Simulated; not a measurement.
Hf₅Si₆BiO₂₄ (cell with a defect)

Input

```
crystal:
  lattice:
    - [-6.6449050321, 0.0, 0.0]
    - [0.0, -6.6449050321, 0.0]
    - [3.3224525161, 3.3224525161, 9.0224221621]
  atoms:
    - { symbol: Bi, position: [0.6666666667, 0.6666666667, 0.3333333333], spin: 0.111 }
    - { symbol: Hf, position: [1.0, 0.0, 0.0] }
    - { symbol: Hf, position: [0.3333333333, 0.3333333333, 0.6666666667] }
    - { symbol: Hf, position: [0.75, 0.25, 0.5] }
    - { symbol: Hf, position: [0.0833333333, 0.5833333333, 0.1666666667] }
    - { symbol: Hf, position: [0.4166666667, 0.9166666667, 0.8333333333] }
    - { symbol: Si, position: [0.25, 0.75, 0.5] }
    - { symbol: Si, position: [0.5833333333, 0.0833333333, 0.1666666667] }
    - { symbol: Si, position: [0.9166666667, 0.4166666667, 0.8333333333] }
    - { symbol: Si, position: [0.8333333333, 0.8333333333, 0.6666666667] }
    - { symbol: Si, position: [0.1666666667, 0.1666666667, 0.3333333333] }
    - { symbol: Si, position: [0.5, 0.5, 0.0] }
    - { symbol: O, position: [0.1063129741, 0.2905220522, 0.2126259483] }
    - { symbol: O, position: [0.4396463075, 0.6238553855, 0.8792926149] }
    - { symbol: O, position: [0.7729796408, 0.9571887188, 0.5459592816], spin: 0.111 }
    - { symbol: O, position: [0.0054372294, 0.6896463075, 0.3792926149], spin: 0.111 }
    - { symbol: O, position: [0.3387705628, 0.0229796408, 0.0459592816] }
    - { symbol: O, position: [0.6721038961, 0.3563129741, 0.7126259483] }
    - { symbol: O, position: [0.3738553855, 0.6896463075, 0.3792926149], spin: 0.111 }
    - { symbol: O, position: [0.7071887188, 0.0229796408, 0.0459592816] }
    - { symbol: O, position: [0.0405220522, 0.3563129741, 0.7126259483] }
    - { symbol: O, position: [0.7729796408, 0.5887705628, 0.5459592816], spin: 0.111 }
    - { symbol: O, position: [0.1063129741, 0.9221038961, 0.2126259483] }
    - { symbol: O, position: [0.4396463075, 0.2554372294, 0.8792926149] }
    - { symbol: O, position: [0.4112294372, 0.2270203592, 0.4540407184] }
    - { symbol: O, position: [0.7445627706, 0.5603536925, 0.1207073851], spin: 0.111 }
    - { symbol: O, position: [0.0778961039, 0.8936870259, 0.7873740517] }
    - { symbol: O, position: [0.3103536925, 0.6261446145, 0.6207073851] }
    - { symbol: O, position: [0.6436870259, 0.9594779478, 0.2873740517], spin: 0.111 }
    - { symbol: O, position: [0.9770203592, 0.2928112812, 0.9540407184] }
    - { symbol: O, position: [0.3103536925, 0.9945627706, 0.6207073851] }
    - { symbol: O, position: [0.6436870259, 0.3278961039, 0.2873740517], spin: 0.111 }
    - { symbol: O, position: [0.9770203592, 0.6612294372, 0.9540407184] }
    - { symbol: O, position: [0.7094779478, 0.8936870259, 0.7873740517] }
    - { symbol: O, position: [0.0428112812, 0.2270203592, 0.4540407184] }
    - { symbol: O, position: [0.3761446145, 0.5603536925, 0.1207073851], spin: 0.111 }
  host:
    lattice:
      - [-3.3224525161, 3.3224525161, 3.007474054]
      - [3.3224525161, -3.3224525161, 3.007474054]
      - [3.3224525161, 3.3224525161, -3.007474054]
    atoms:
      - { symbol: Hf, position: [0.0, 0.0, 0.0] }
      - { symbol: Hf, position: [0.75, 0.25, 0.5] }
      - { symbol: Si, position: [0.25, 0.75, 0.5] }
      - { symbol: Si, position: [0.5, 0.5, 0.0] }
      - { symbol: O, position: [0.1347298444, 0.3189389224, 0.815790922] }
      - { symbol: O, position: [0.0689389224, 0.7531480004, 0.684209078] }
      - { symbol: O, position: [0.0689389224, 0.3847298444, 0.315790922] }
      - { symbol: O, position: [0.5031480004, 0.3189389224, 0.184209078] }
      - { symbol: O, position: [0.6810610776, 0.4968519996, 0.815790922] }
      - { symbol: O, position: [0.6152701556, 0.9310610776, 0.684209078] }
      - { symbol: O, position: [0.2468519996, 0.9310610776, 0.315790922] }
      - { symbol: O, position: [0.6810610776, 0.8652701556, 0.184209078] }
basis:
  ecutwfc: 420
  xc_grid: 2
kpoints:
  mp_grid: { grid: [2, 2, 2], shift: [0.0, 0.0, 0.0] }
hamiltonian:
  xc: pbe
scf:
  occupations: { method: gaussian, width: 0.02 }
  lower_state_search: "off"
output:
  forces: true
  stress: false
  eigenvalues: true
  populations: true
  charged_corrections:
    defect_position: [0.66666667, 0.66666667, 0.33333333]
    epsilon: [[12.6894, 0.0, 0.0], [0.0, 12.6894, 0.0], [0.0, 0.0, 12.4844]]
  write_density: true
  write_potential: true
  elf: true
  volumetric_format: npy
magnetization:
  spin_polarized: true
relax:
  adjacent_minimum: "off"
  f_tol: 0.03
  max_steps: 40
```

Command:

```sh
dft run input.yaml --threads 8 --pin off --max-ram 16384MiB --backend cpu --events-out ev --progress --plain --runs-dir out
```

The fields are those of the run's last geometry, not of the input's.

Spin-polarised.

All numbers below come from DFT PBE, scalar-relativistic, plane waves, PAW.

**Predict the valence pseudo-density and electron localisation function between the atoms.**

Si–O (1.64 Å): ρ at the midpoint is about 1.2 e/Å³; the ELF peaks at about 0.85 between the atoms.
Bi–O (2.39 Å): ρ is about 0.41 e/Å³ halfway; the ELF peaks at about 0.85 in the valence shell of O, 0.6 Å from its nucleus, and drops to about 0.20 between the two atoms (no localised pair shows between them).

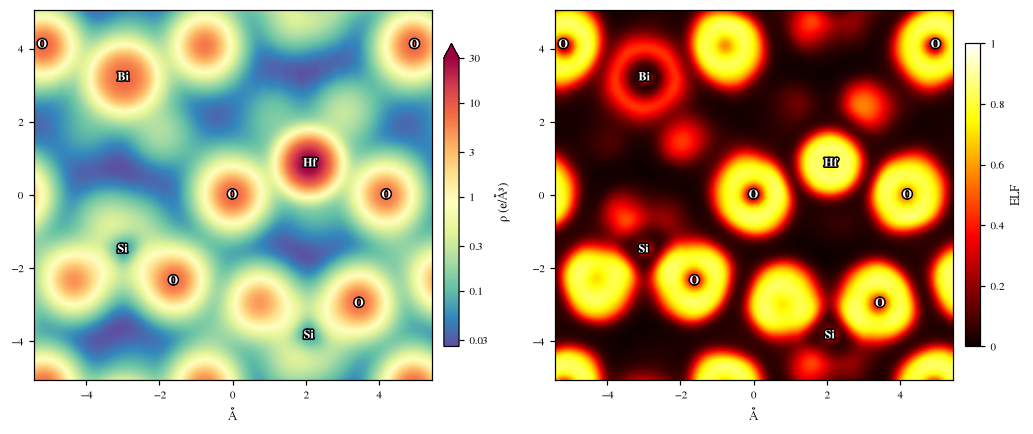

Computed valence pseudo-density and electron localisation function on the (110) plane of the calculation cell, in this order. Atoms just off the plane (O, 0.3 Å away) can leave unmarked features too.

Timing: the PBE relaxation behind this (36 atoms in its input) took 59 s on 8 threads of Arm Neoverse V1, with a peak memory of 2.5 GiB. The machine was shared with other jobs. The program was a development build.
